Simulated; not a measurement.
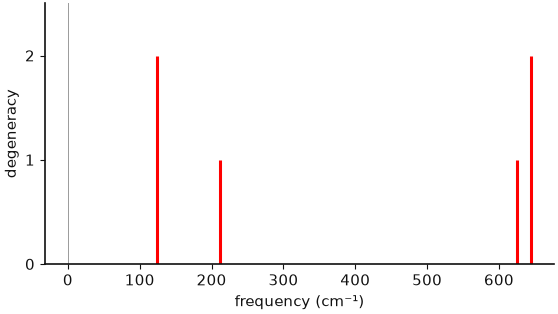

The figure shows the zone-centre optical phonon frequencies (the three acoustic modes are left out).

How it was computed, with an electronic-structure code: harmonic phonon frequencies at the zone centre with atoms at rest in the given cell, without the long-range term of polar modes, the three translations left out, imaginary frequencies are negative; plane waves with PAW datasets, Γ-centred k mesh. Level: PBE, no spin polarisation.

Q: For which of these solids was it computed?
A. Ni₃Ge, Pm-3m (No. 221), 11.7 Å³/atom
B. InP₃, R-3m (No. 166), 20.8 Å³/atom
C. Ta₂C, P-3m1 (No. 164), 14.0 Å³/atom

A: C, Ta₂C: modes from 124.1 to 644.7 cm⁻¹. The others give: Ni₃Ge, modes from 153.2 to 266.0 cm⁻¹; InP₃, modes from 70.6 to 408.3 cm⁻¹.

For InP₃, limits of the calculation: metal sensitive to the k mesh.

For Ni₃Ge, limits of the calculation: metal sensitive to the k mesh; no spin polarisation, a magnetic state may lie lower.

For Ta₂C, limits of the calculation: metal sensitive to the k mesh.

Timing: 3 timed runs behind this (PBE phonon) took 78 s to 3.1 min of wall time each, on 1 to 4 threads of Arm Neoverse V2 or Intel Xeon Platinum 8488C (Sapphire Rapids). The hosts were shared with other jobs. The program was a development build.
